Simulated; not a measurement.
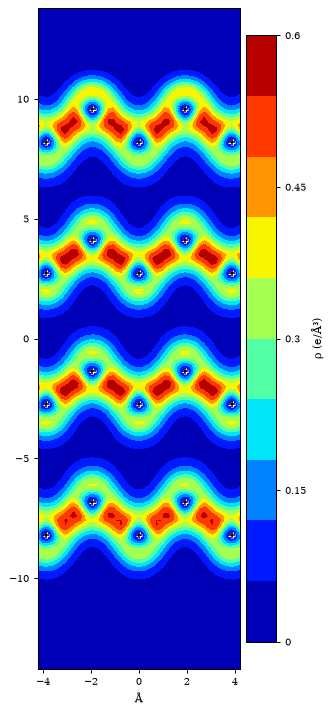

The valence electron density on a plane through atoms (crosses mark nuclei in the plane).

Computed with DFT PBE, scalar-relativistic, plane waves, PAW.

Candidates:
A. Sr₂H₆Ru, a = 7.63 Å, b = 7.63 Å, c = 7.63 Å, α = 90.00°, β = 90.00°, γ = 90.00°. Space group Fm-3m; started from the database_225 prototype, which need not be the ambient phase; computed without spin polarisation.
B. Si (slab), a = 3.87 Å, b = 3.87 Å, c = 34.14 Å, α = 90.00°, β = 90.00°, γ = 90.00°. Changed on purpose from its base cell (repeats removed: -2).
C. Ru, a = 2.72 Å, b = 2.72 Å, c = 4.30 Å, α = 90.00°, β = 90.00°, γ = 120.00°. Space group P6₃/mmc; computed without spin polarisation.

Which system is this?

Candidate B: Si on the (010) plane of the calculation cell, a cut from vacuum to vacuum, which holds Si. Si–Si (2.37 Å): the density is about 0.54 e/Å³ at the midpoint.

Timing: 3 timed runs behind this (inputs of 2 to 15 atoms) needed 4.9 to 66 s of wall time each, on 1 to 4 threads of Arm Neoverse V1 or Intel Xeon Platinum 8488C (Sapphire Rapids). The hosts were shared, and the program was a development build.
